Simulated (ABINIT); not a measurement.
System: Cu₃Pt (space group Pm-3m).

Method: plane-wave DFT, no spin polarisation; energies at scaled volumes of the given cell, shape and fractions fixed, counted from the fit's minimum, third-order Birch-Murnaghan fit (ABINIT 10.8.3). All runs: no spin polarisation.

| setting | value |
| --- | --- |
| k mesh | 7×7×7 |
| occupations | Fermi–Dirac |
| smearing width | 0.05 eV |
| potentials | JTH PAW PBE v2.0 |

Settings that differ: r2SCAN: wave cutoff 844 eV; PBE: wave cutoff 707 eV; PBEsol: wave cutoff 707 eV.

What does the calculation give for the pressure against volume, with one curve for each functional? The cases: r2SCAN; PBE; PBEsol.

The fitted equilibrium volumes, smallest first, are PBEsol 12.386, r2SCAN 12.579, PBE 12.975 Å³/atom. The fitted bulk moduli, smallest first, are PBE 170.6, r2SCAN 192.5, PBEsol 194.9 GPa. For r2SCAN, the pressure falls from 9.84 GPa at volume 12.00 Å³/atom to −11.83 GPa at 13.53 Å³/atom, and changes sign near 12.56 Å³/atom. For PBE, the pressure falls from 15.99 GPa at volume 12.00 Å³/atom to −6.53 GPa at 13.53 Å³/atom, and changes sign near 12.97 Å³/atom.

r2SCAN:
```
volume (Å³/atom)  pressure (GPa)
           12.00            9.84
           12.26            5.05
           12.51            0.75
           12.77           -3.04
           13.02           -6.36
           13.28           -9.31
           13.53          -11.83
```

PBE:
```
volume (Å³/atom)  pressure (GPa)
           12.00           15.99
           12.26           11.01
           12.51            6.61
           12.77            2.73
           13.02           -0.74
           13.28           -3.85
           13.53           -6.53
```

PBEsol:
```
volume (Å³/atom)  pressure (GPa)
           12.00            6.72
           12.26            2.05
           12.51           -2.05
           12.77           -5.64
           13.02           -8.83
           13.28          -11.68
           13.53          -14.10
```

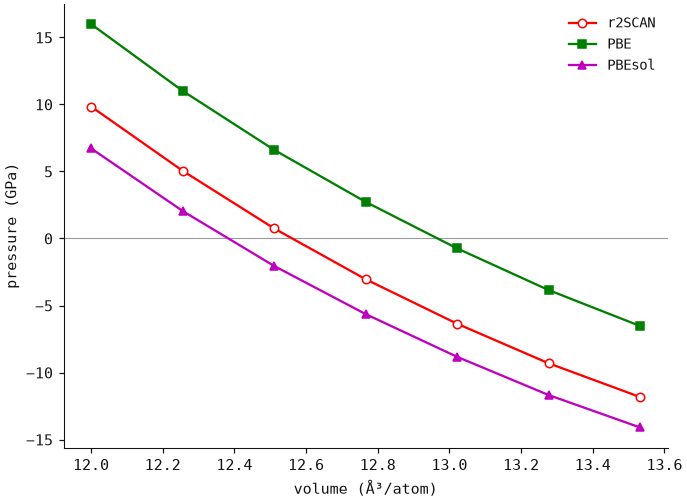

Note: pressures at fixed basis lie under the slope of the energies; spin-orbit coupling left out, heavy elements.

Wall times with 4 atoms in the input: PBE equation of state, 12 min on one thread of Intel Xeon Platinum 8488C (Sapphire Rapids); PBEsol equation of state, 21 min on one thread of AMD EPYC 7R43 (Zen 3); r2SCAN equation of state, 31 min on 4 MPI ranks of Intel Xeon at 2.5 GHz (Skylake/Cascade Lake). Launch command of the longest: `mpirun --bind-to none -np 4 abinit run.abi > log 2>&1`. The times give a sense of scale, and aren't a controlled comparison. The hosts were shared with other jobs.
